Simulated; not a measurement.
## GW calculation, with input and output: AlP

- system: AlP (2 atoms in the cell)
- method: G0W0 on PBE, plane waves, PAW, no spin polarisation

The structure derives from an entry of the Crystallography Open Database. The geometry comes from this level: r2SCAN. It belongs to a series of runs on one base structure; here: bands and screening cutoff. Figures and captions count atoms from 1; the log counts them from 0 in places.

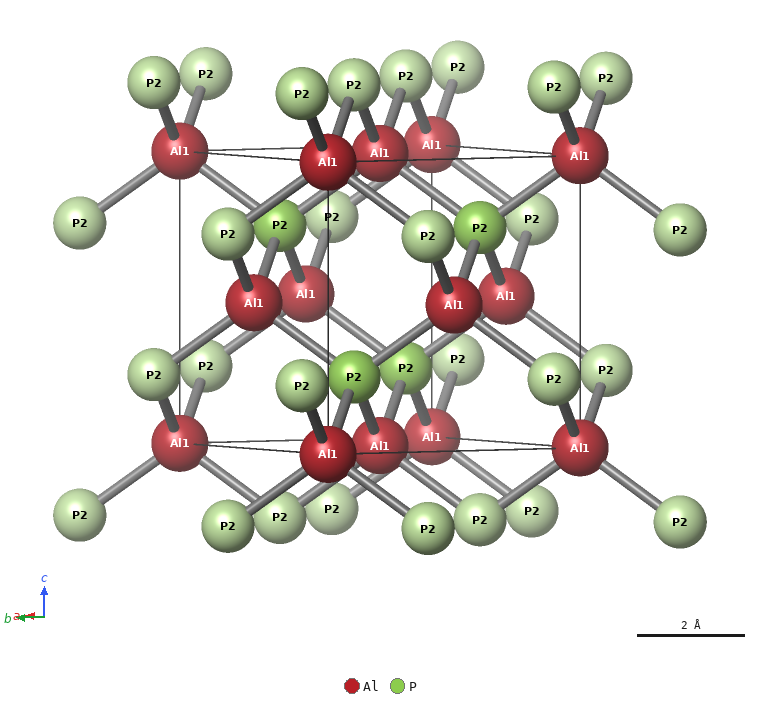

The structure as given in the input (ball-and-stick view of the cell 4 times as large as that of the calculation, set on its symmetry axes, seen at an oblique angle; neighbours outside the cell are drawn fainter; atoms are numbered from 1 in the order of the input). Near neighbours in the crystal (not all of them lie inside the picture): Al has 4 P at 2.37 Å; P has 4 Al at 2.37 Å.

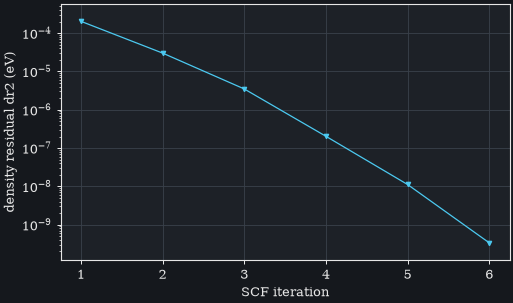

Convergence of the self-consistent field: density residual dr2 against the SCF iteration. The residual falls at every step.

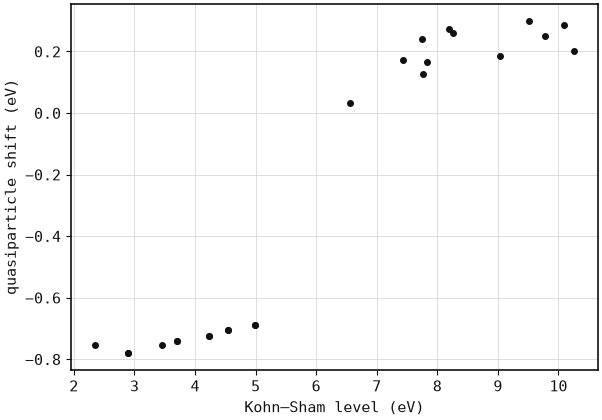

Quasiparticle corrections (linearised) against the Kohn–Sham levels, for the bands and k-points computed. On this mesh the gap goes from 1.58 to 2.29 eV.

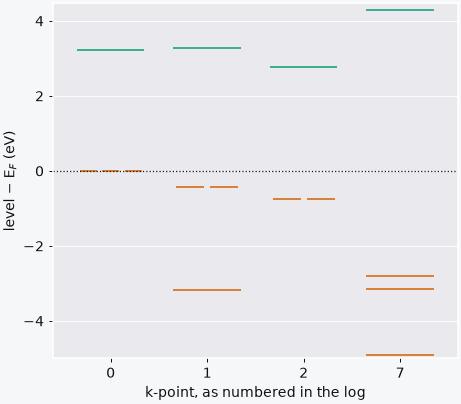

Kohn–Sham levels near the Fermi level (dotted) at the few k-points that the log prints; levels within 0.02 eV of each other stand side by side. Among these points the highest filled and lowest empty levels are 2.76 eV apart; the gap on the full mesh, 1.58 eV, has an edge at a point that isn't printed.

These pictures come from the run below.

**Input file**
```yaml
crystal:
  lattice:
    - [0.0, 2.7392607952, 2.7392607952]
    - [2.7392607952, 0.0, 2.7392607952]
    - [2.7392607952, 2.7392607952, 0.0]
  atoms:
    - { symbol: Al, position: [0.0, 0.0, 0.0] }
    - { symbol: P, position: [0.25, 0.25, 0.25] }
kpoints:
  mp_grid: { grid: [4, 4, 4] }
hamiltonian:
  xc: pbe
scf:
  occupations: { method: fixed }
gw:
  n_empty_bands: 154
  ecut_chi: 140
  qp_bands: [v2, c2]
  qp_kpoints: band_edges
  screening: { model: contour_deformation }
```

Launch command:
```bash
dft run input.yaml --threads 2 --pin off --max-ram 3686MiB --backend cpu --events-out ev --progress --plain --runs-dir out
```

**The program's output**
```
Engine: dft, aarch64-unknown-linux-gnu
Pseudopotentials: kind: paw
Pseudopotential: Al, paw, valence charge 3, recommended cutoff 420 eV (normal), Al.paw
Pseudopotential: P, paw, valence charge 5, recommended cutoff 420 eV (normal), P.paw
Functional definition: PBE
  parameter kappa = 0.804
  parameter beta = 0.06672455060314922
  exchange = pbe_x(kappa = kappa, mu = beta*pi^2/3)
  correlation = pbe_c(beta = beta)
Crystal: 2 atoms, lattice volume = 41.108 Å³
Basis set: ecut = 420 eV, 821 PW (Γ)
Bands: 8, of which v1, the nominal top of the filled ones, is band 4 counted from 1 (3 counted from 0)
Symmetry: 24 space group operations
Space group: F-43m (ITA 216), of the structure as read, at distance tolerance 3.5e-5 Å
k-points: 8 of 64 (time reversal used)
Non-local potential: Al, projectors of the file, l = 0: 2, l = 1: 2, l = 2: 1
Non-local potential: P, projectors of the file, l = 0: 2, l = 1: 2, l = 2: 2
PAW form: soft (Blöchl's): semilocal exchange-correlation on the pseudo side does not see the compensation charge
PAW one-centre angular grid: Al, 110 points (default); XC on 64 Gauss nodes
PAW one-centre angular grid: P, 110 points (default); XC on 64 Gauss nodes
Initial density: superposition of atomic densities (neutral atoms: chi_scale 0, normalization atom), corrected by the library's trained network
Initial wavefunctions: pseudopotential atomic-orbital guess
Functional: x = pbe(κ = 0.804, μ = 0.2195149727645171), c = pbe(β = 0.06672455060314922)
SCF iter   1: F=—  HF=-1294.346271 eV  |F-HF|=—  |Δ(HF+E_count)|=         —  Δρ=6.95e-4  dr2=2.03e-4  ethr=1.77e-3  ⟨swp⟩=5.2  Hψ=470  notcnv=0  defer=11
preconditioner: auto → none  [insulator: Δε(μ)=1.586 eV  Ē_g=9.874 eV  n_scr=8 (ndim 8)  ℏωp=16.4 eV  f_vac=0.000  ε∞_Penn≈3.8]
SCF iter   2: F=—  HF=-1294.346170 eV  |F-HF|=—  |Δ(HF+E_count)|=   1.00e-4  Δρ=3.39e-4  dr2=3.01e-5  ethr=2.53e-6  ⟨swp⟩=3.4  Hψ=195  notcnv=0  defer=14
SCF iter   3: F=—  HF=-1294.346190 eV  |F-HF|=—  |Δ(HF+E_count)|=   1.90e-5  Δρ=1.38e-4  dr2=3.49e-6  ethr=3.76e-7  ⟨swp⟩=2.1  Hψ=93  notcnv=0  defer=11
SCF iter   4: F=—  HF=-1294.346197 eV  |F-HF|=—  |Δ(HF+E_count)|=   7.63e-6  Δρ=2.12e-5  dr2=2.03e-7  ethr=4.37e-8  ⟨swp⟩=2.0  Hψ=96  notcnv=0  defer=14
iter 5 did not close the SCF: its close was put off for the readings that it lacked (scf_convergence_deferred on its scf_iter line)
SCF iter   5: F=-1294.346197 eV  HF=-1294.346197 eV  |F-HF|=6.33e-9  |Δ(HF+E_count)|=   4.27e-8  Δρ=4.55e-6  dr2=1.12e-8  ethr=2.54e-9  ⟨swp⟩=2.1  Hψ=91  notcnv=0  defer=14
SCF iter   6: F=-1294.346197 eV  HF=-1294.346197 eV  |F-HF|=1.60e-10  |Δ(HF+E_count)|=   3.09e-9  Δρ=8.28e-7  dr2=3.37e-10  ethr=1.40e-10  ⟨swp⟩=5.4  Hψ=485  notcnv=0
SCF 1 converged in 6 iterations: F = -1294.346197 eV  dr2 = 3.37e-10
  greatest PAW one-centre occupation: 0.776 electrons in one spin orbital (limit 2), on the P atom at site 1 (counted from 0), in its partial waves of l = 0
NSCF: frozen V_eff on 8 k-points
G₀W₀ screening: q 1/8
G₀W₀ screening: q 2/8 (q-point 5)
G₀W₀ screening: q 3/8 (q-point 6)
G₀W₀ screening: q 4/8 (q-point 2)
G₀W₀ screening: q 5/8 (q-point 4)
G₀W₀ screening: q 6/8 (q-point 8)
G₀W₀ screening: q 7/8 (q-point 3)
G₀W₀ screening: q 8/8 (q-point 7)
G₀W₀ self-energy: k 1/6
G₀W₀ self-energy: k 2/6
G₀W₀ self-energy: k 3/6
G₀W₀ self-energy: k 4/6
G₀W₀ self-energy: k 5/6
G₀W₀ self-energy: k 6/6
NSCF: frozen V_eff on 1 k-points
SCF converged after 6 iterations
Free energy (F): -1294.346197 eV
Harris-Foulkes:  -1294.346197 eV  (|F-HF|=1.60e-10)
Internal energy: -1294.346197 eV  (E = F + TS)
E sigma→0 (E₀):  -1294.346197 eV
Fermi energy:    4.985728 eV
--- Per-component energies (eV) ---
  E_band       = 4.598647
  E_kinetic    = 94.025841
  E_local      = -83.389620  (includes V_loc(G=0)·N_el)
  E_nonlocal   = 44.520357
  E_hartree    = 25.446196
  E_xc         = -101.576616
  E_vxc        = -90.106492  (∫ρ·V_xc dr)
  E_paw        = -1036.892406  (= ΣΔE_a)
  E_vpaw       = -11.343867  (= ΣTr[D̂ρ^β])
  E_aug_tail   = 0.000001  (compensation charges beyond the density's cutoff)
  E_ewald      = -236.479949
  E_smearing   = -0.000000  (= −TS)
  E_closure    = 0.000000  (closes the sum)
  Σ components = -1294.346197   (vs F -1294.346197, Δ=0.00e0)
--- Band table (eV; the first three rows and the last of 8) ---
  k-point 0: bands = ["-6.4610", "4.9857", "4.9857", "4.9857", "8.2006", "9.5101", "9.5101", "9.5101"]
  k-point 1: bands = ["-5.8102", "1.8243", "4.5458", "4.5458", "8.2592", "10.0958", "10.0958", "11.8503"]
  k-point 2: bands = ["-4.8013", "-0.5092", "4.2267", "4.2267", "7.7492", "9.7740", "9.7740", "13.2164"]
  k-point 7: bands = ["-4.0969", "0.0799", "1.8452", "2.1975", "9.2904", "10.8617", "11.1001", "11.3077"]
--- G₀W₀: contour deformation, 7 samples at zero and on the imaginary axis and 2 off it, 64 q-points, 154 empty bands' worth ---
  eigenvalues of the whole cell's RPA ε∞ on this k-mesh (on a slab, of 1 + 4πα/V) = 10.8180, 10.8180, 10.8180; static W/v taken at q = 0 is 0.092438
  bands read: the sum over 158 bands ends inside a degenerate multiplet in 1 slot, whose members it reads at an even weight; the widest, k=2: bands 158 to 159 (counted from 1) at 1/2 each
  gw.qp_kpoints: band_edges: 6 of 8 stored k-points solved, in 1 pass; an edge of the gap read off the rows below is read off those points alone
    valence top: of the k-points left out ik 5 came nearest to being solved in a further pass, in band 4 (counted from 1, as in the quasiparticle table): it holds the edge there only if its correction is more favourable than any solved in that band by at least 0.836 eV; those differ by 0.086 eV
    conduction bottom: of the k-points left out ik 5 came nearest to being solved in a further pass, in band 5 (counted from 1, as in the quasiparticle table): it holds the edge there only if its correction is more favourable than any solved in that band by at least 2.161 eV; those differ by 0.242 eV
    ik  band        ε_KS         Σx   Σc(E_QP)       V_xc       Z   E_QP_lin       E_QP  E_QP is
     0     3      4.9857   -16.0053     1.5185   -13.8012  0.7611     4.2952     4.3001  root
     0     4      4.9857   -16.0053     1.5185   -13.8012  0.7611     4.2952     4.3001  root
     0     5      8.2006    -8.4224    -4.4077   -13.1039  0.7739     8.4753     8.4744  root
     0     6      9.5101    -6.2663    -4.5078   -11.0733  0.7669     9.8105     9.8093  root
     1     3      4.5458   -15.9046     1.6384   -13.5681  0.7585     3.8423     3.8478  root
     1     4      4.5458   -15.9046     1.6384   -13.5681  0.7585     3.8423     3.8478  root
     1     5      8.2592    -7.1931    -4.2825   -11.7355  0.7762     8.5198     8.5190  root
     1     6     10.0958    -5.9805    -4.6778   -10.9426  0.7608    10.3814    10.3801  root
     2     3      4.2267   -15.9897     1.7818   -13.4905  0.7558     3.5031     3.5093  root
     2     4      4.2267   -15.9897     1.7818   -13.4905  0.7558     3.5031     3.5093  root
     2     5      7.7492    -7.2835    -4.1378   -11.6623  0.7796     7.9909     7.9903  root
     2     6      9.7740    -5.4066    -4.5607   -10.2151  0.7681    10.0228    10.0219  root
     3     3      3.7073   -15.6075     1.9034   -12.9716  0.7526     2.9677     2.9749  root
     3     4      3.7073   -15.6075     1.9034   -12.9716  0.7526     2.9677     2.9749  root
     3     5      7.8290    -5.9049    -4.0826   -10.1519  0.7815     7.9937     7.9934  root
     3     6      9.0401    -5.8171    -4.3908   -10.3940  0.7744     9.2268     9.2263  root
     4     3      2.3442   -15.1542     2.2836   -12.1278  0.7377     1.5906     1.6014  root
     4     4      3.4491   -15.7021     2.0240   -12.9317  0.7496     2.6948     2.7028  root
     4     5      7.7631    -5.6205    -4.0727    -9.8206  0.7832     7.8907     7.8905  root
     4     6     10.2569    -6.2886    -4.6184   -11.1075  0.7597    10.4580    10.4574  root
     6     3      2.8986   -15.7124     2.2611   -12.6801  0.7431     2.1175     2.1274  root
     6     4      2.8986   -15.7124     2.2611   -12.6801  0.7431     2.1175     2.1274  root
     6     5      6.5633    -5.1710    -3.8070    -9.0096  0.7896     6.5949     6.5949  root
     6     6      7.4381    -6.0193    -3.9513   -10.1420  0.7854     7.6098     7.6095  root
```

**Summary**

| quantity | value |
| --- | --- |
| outcome | converged |
| space group (tolerance 0.01 Å) | F-43m (216) |
| electrons treated | 8 |
| free energy | −1294.3462 eV |
| Fermi energy | 4.986 eV |
| gap on the k-point mesh | 1.58 eV |
| quasiparticle gap on the mesh | 2.29 eV |
| hardware | 2 threads of Arm Neoverse V1, 24 GiB of memory available, shared host |
| wall time | 11 s (CPU time 21 s) |
| peak memory | 0.38 GiB |

The GW levels are not extrapolated in basis or mesh.
